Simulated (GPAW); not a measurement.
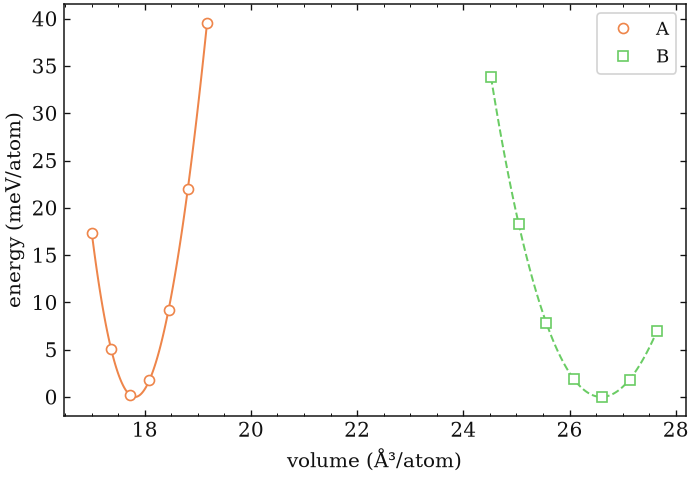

The figure compares two calculations of the energy against volume, each curve from its own zero. The first is for PbS, space group Fm-3m (No. 225).

The cell holds 2 atoms.

Calculation (GPAW 26.7.0): PAW DFT in plane waves, on a grid or in atomic orbitals, no spin polarisation; energies at scaled volumes of the given cell, shape and fractions fixed, counted from the fit's minimum, third-order Birch-Murnaghan fit. Level: r2SCAN.

```tsv
setting	value
k mesh	8×8×8
occupations	Fermi–Dirac
smearing width	0.05 eV
potentials	GPAW PAW data sets (gpaw data 1.2.1)
wave cutoff	600 eV
program settings	basis pw
```

In the second, Pb is replaced by Zr on all its sites, which gives ZrS in the same structure. The second calculation uses k mesh 9×9×9.

### Which of A and B is the second calculation, and what did the change do?

A. The equilibrium volume falls from 26.60 to 17.81 Å³/atom (−33 %) and the bulk modulus rises from 57.9 to 138.8 GPa (+140 %).

For PbS, limits of the calculation: the fit and the printed pressures don't fully agree, or the minimum lies near the end of the range; spin-orbit coupling left out, heavy elements.

For ZrS, limits of the calculation: the fit and the printed pressures don't fully agree, or the minimum lies near the end of the range.

V0 and the bulk modulus come from third-order Birch–Murnaghan fits.

Of two timed runs behind this (r2SCAN equation of state; inputs of 2 atoms), the shorter took 7.7 min of wall time and the longer 8 min, on one thread of Arm Neoverse V2. The hosts were shared with other jobs, which can slow a run.
